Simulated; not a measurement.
A periodic structure is given below.

```
CELL_PARAMETERS angstrom
4.76114 0.00000 0.00000
-2.38057 4.12327 0.00000
0.00000 0.00000 15.61165
ATOMIC_POSITIONS crystal
Mn 0.00000 0.00000 0.50000
Mn 0.66667 0.33333 0.33333
C 0.33333 0.66667 0.41667
C 0.00000 0.00000 0.25000
O 0.60253 0.66667 0.41667
O 0.33333 0.93587 0.41667
O 0.06413 0.39747 0.41667
O 0.73080 0.00000 0.25000
O 0.00000 0.73080 0.25000
O 0.26920 0.26920 0.25000
Mn 0.66667 0.33333 0.83333
Mn 0.33333 0.66667 0.66667
C 0.00000 0.00000 0.75000
C 0.66667 0.33333 0.58333
O 0.26920 0.00000 0.75000
O 0.00000 0.26920 0.75000
O 0.73080 0.73080 0.75000
O 0.39747 0.33333 0.58333
O 0.66667 0.06413 0.58333
O 0.93587 0.60253 0.58333
Mn 0.33333 0.66667 0.16667
Mn 0.00000 0.00000 0.00000
C 0.66667 0.33333 0.08333
C 0.33333 0.66667 0.91667
O 0.93587 0.33333 0.08333
O 0.66667 0.60253 0.08333
O 0.39747 0.06413 0.08333
O 0.06413 0.66667 0.91667
O 0.33333 0.39747 0.91667
O 0.60253 0.93587 0.91667
```

Question: Interpret the file: composition, symmetry and coordination.

Answer: It has the composition MnCO3. The space group is R-3c (No. 167); the lattice is rhombohedral (trigonal R). Atoms per cell: 30 (6 Mn, 6 C, 18 O). The neighbours of Mn are six O in an octahedral arrangement at 2.19 Å. C bonds to three O in a trigonal planar arrangement at 1.28 Å. Around each O lie two Mn and one C in a distorted trigonal planar arrangement (2.19 Å to Mn, 1.28 Å to C). The bonds build a three-dimensional framework.

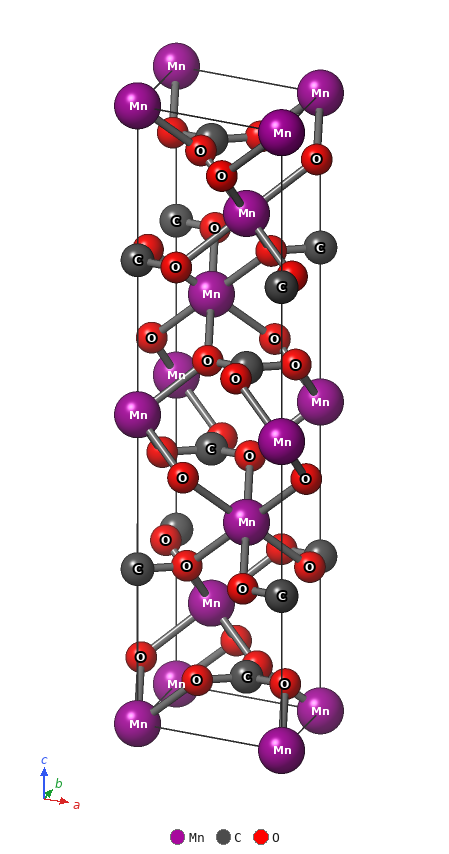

Ball-and-stick representation of a periodic structure, projected slightly off an axis. The parallelepiped is the conventional unit cell. Colours: manganese pink, carbon dark grey, oxygen red.

The geometry is that of a structure as deposited in the Crystallography Open Database, scaled to 99.0 % of the listed volume, without relaxation. It was run through an electronic-structure code as a DFT input.

At this level of theory the cell isn't at rest (compressed, at 6 GPa and force components up to 0.8 eV/Å), so its distances can differ from those at equilibrium, the more so the softer the solid.

Run time: the run behind this (10 atoms in its input) took 47 s of wall time on 2 threads (processor not recorded). The program was a development build.
